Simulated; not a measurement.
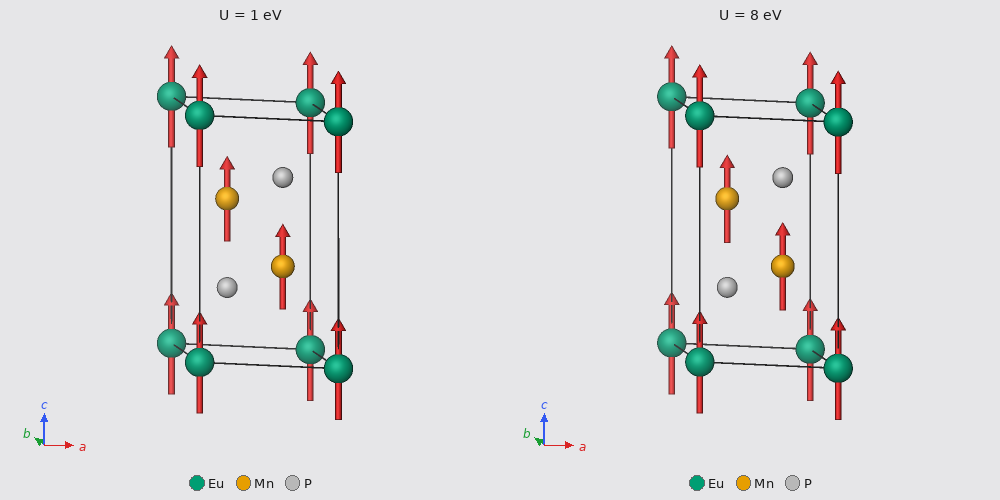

EuMn₂P₂, CaAl₂Si₂ type, space group P-3m1 (No. 164), a = 4.143 Å, b = 4.143 Å, c = 7.034 Å, α = 90.00°, β = 90.00°, γ = 120.00°. The run's cell of 5 atoms at the smallest and the largest U, with site moments above 0.25 μB as arrows (red up, blue down). The cell is a structure as deposited in the Crystallography Open Database.

One fixed geometry was run with a growing Hubbard U on Eu f and Mn d. Alike in all runs: unnamed code; functional PBEsol; potentials built-in PAW; cutoff 420 eV; k mesh 8 × 8 × 4 on the run's cell of 5 atoms; occupations fermi-dirac, width 0.05 eV; collinear spin, ferromagnetic start; no spin-orbit coupling.

| U (eV) | gap (eV) | mean size of the moment on Eu (μB) | mean size of the moment on Mn (μB) | pressure (GPa) |
| --- | --- | --- | --- | --- |
| 1 | metal | 6.74 | 3.95 | -5.0 |
| 2 | metal | 6.80 | 4.12 | -2.2 |
| 3 | metal | 6.85 | 4.24 | 0.2 |
| 4 | metal | 6.88 | 4.31 | 1.8 |
| 5 | metal | 6.89 | 4.36 | 3.1 |
| 6 | ? | ? | ? | ? |
| 8 | metal | 6.91 | 4.47 | 6.1 |

Question: What would you expect at U = 6 eV?

Answer: At U = 6 eV the run gave no gap, 6.90 μB on Eu, 4.40 μB on Mn and a pressure of 4.3 GPa. A straight line between the neighbouring rows gives 6.90 μB and 4.40 μB, which is close.

Total energies at different U can't be compared. Each run keeps the state that it reached from its start, which need not be the lowest.

Caveat: only a ferromagnetic start was run, and an antiferromagnetic order may lie lower in energy.

Timing: 7 timed runs behind this (PBEsol+U band structure; inputs of 5 atoms) needed 15 to 19 s of wall time each (median 16 s), on 2 threads of Intel Xeon 6975P-C (Granite Rapids). Launch command: `dft run input.yaml --threads 2 --pin off --max-ram 5632MiB --backend cpu --events-out ev --progress --plain --runs-dir out`. The hosts were shared with other jobs. The program was a development build.
